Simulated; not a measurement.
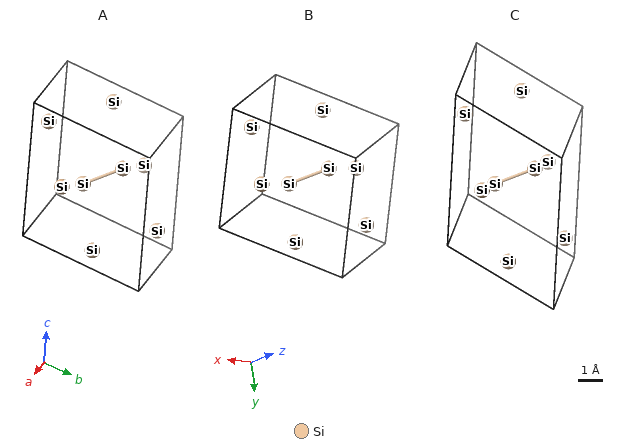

Crystalline Si (R-3): the cell is strained along x and oppositely along y, with the atoms kept at their fractional coordinates. x, y and z are the Cartesian axes of the input. Style: ball-and-stick. Shown: the cell of the calculation, slightly off an axis.

These are results of an electronic-structure code, DFT r2SCAN, scalar-relativistic, plane waves, PAW, not measurements. Set-up: plane-wave cutoff 500 eV; k-point mesh 12 × 12 × 12; occupations gaussian; smearing width 0.15 eV; no spin polarisation. Energies (free energies at the smearing named) are counted from the relaxed crystal.

Rank the frames from lowest to highest energy.

Answer. Lowest first: A (the strain 0.00, 0 meV/atom), B (the strain 0.1125, 252 meV/atom), C (the strain −0.15, 503 meV/atom). Over the whole scan: of the computed points the lowest is at the strain 0.00, 0 meV/atom. At the ends of the scan the energy is 503 meV/atom (−0.15) and 252 meV/atom (0.1125). The distortion takes the space group from R-3 to P-1. At the strain −0.15 the cell of the drawing goes a 5.763 → 5.425 Å, b 5.763 → 5.425 Å, c 5.763 → 6.540 Å, α 109.8° → 116.9°, β 109.8° → 116.9°, γ 109.8° → 95.3°.

Timing: 5 of the runs behind this (r2SCAN single point; inputs of 8 atoms) needed 60 to 99 s of wall time each (median 81 s), on 2 threads of Arm Neoverse V2 or Intel Xeon 6975P-C (Granite Rapids). Launch command: `dft run input.yaml --threads 2 --pin off --max-ram 5120MiB --backend cpu --events-out ev --progress --plain --runs-dir out`. The hosts were shared, and the program was a development build.
